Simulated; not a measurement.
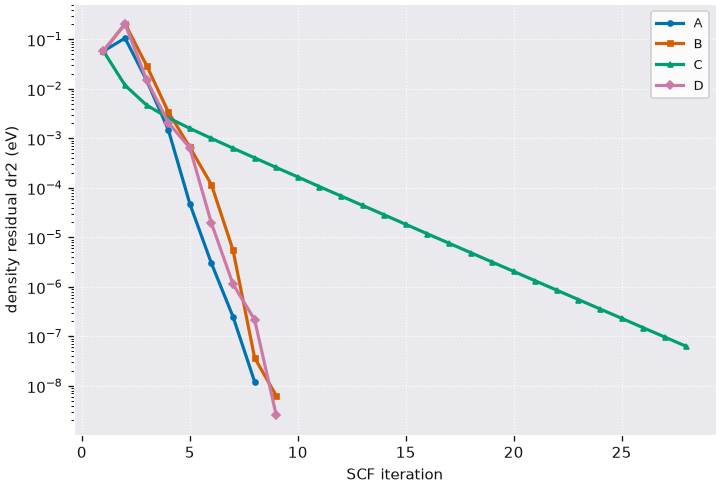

Several SCF runs on one cell, each with SCF settings of its own.
MgCr₂O₄ (Fd-3m, 14 atoms in the cell); DFT, PBE, PAW, plane waves, scalar-relativistic; cutoff 420 eV, 3×3×3 k-mesh, Gaussian smearing of 0.03 eV.
All start from atomic densities corrected by a trained network.

A: Anderson, beta 0.5, history 8, no preconditioner
B: default SCF settings
C: linear mixing, beta 0.2, no preconditioner
D: Anderson, beta 1.0, backtracking line search

How did each run end?

Run A converged in 8 iterations. Run B converged in 9 iterations. Run D converged in 9 iterations. Run C converged in 28 iterations.

The converged runs agree in energy within 1 meV per atom.

Cost: 4 timed runs behind this (inputs of 14 atoms) took 1.8 to 3.5 s of wall time each, on 2 threads of Arm Neoverse V1. The hosts were shared with other jobs. The program was a development build.
